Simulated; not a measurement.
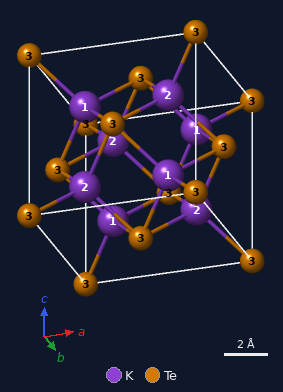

Starting structure of a crystal of K2Te (built on the database_225 type). The picture is a ball-and-stick view of the conventional cell (4 times the calculation's cell), seen from a free direction. Lengths and directions refer to the drawn axes.

All numbers below come from DFT PBE, scalar-relativistic, plane waves, PAW; settings changed.

Input
```yaml
crystal:
  lattice:
    - [0.0, 4.0911879659, 4.0911879659]
    - [4.0911879659, 0.0, 4.0911879659]
    - [4.0911879659, 4.0911879659, 0.0]
  atoms:
    - { symbol: K, position: [0.75, 0.75, 0.75] }
    - { symbol: K, position: [0.25, 0.25, 0.25] }
    - { symbol: Te, position: [0.0, 0.0, 0.0] }
basis:
  ecutwfc: "550 eV"
kpoints:
  mp_grid: { grid: [6, 6, 6] }
hamiltonian:
  xc: pbe
scf:
  occupations: { method: gaussian, width: 0.02 }
output:
  forces: true
  eigenvalues: true
  stress: true
relax:
  adjacent_minimum: "off"
  f_tol: 0.01
  max_steps: 80
  cell: { stress_tol: 0.05 }
```

Launched with:
```bash
dft run input.yaml --threads 1 --pin off --max-ram 2560MiB --backend cpu --events-out ev --progress --plain --runs-dir out
```

Question: Where does the relaxation end?

Answer: After 2 accepted moves (3 points after the start) the energy has fallen by 0.6 meV per atom. All forces vanish by symmetry, so only the cell relaxes. Pressure: 0.25 GPa at the start and 0.00 GPa at the end. At 1 point the geometry stayed and the basis and grid were re-selected for the new cell (energy shift of less than 0.05 meV per atom at most each time). No atom moves by more than 0.005 Å relative to the cell. The drawn cell changes as follows: a = b = c 8.182 → 8.231 Å (+0.6 %); the volume changes by +1.8 %. Near-neighbour distances that change, for instance: K1–Te3 3.543 → 3.564 Å. The space group stays Fm-3m (No. 225).

Cost: the run behind this (3 atoms in its input) took 21 s of wall time on one thread of Intel Xeon Platinum 8488C (Sapphire Rapids), with a peak memory of 0.48 GiB. The host was shared, and the program was a development build.
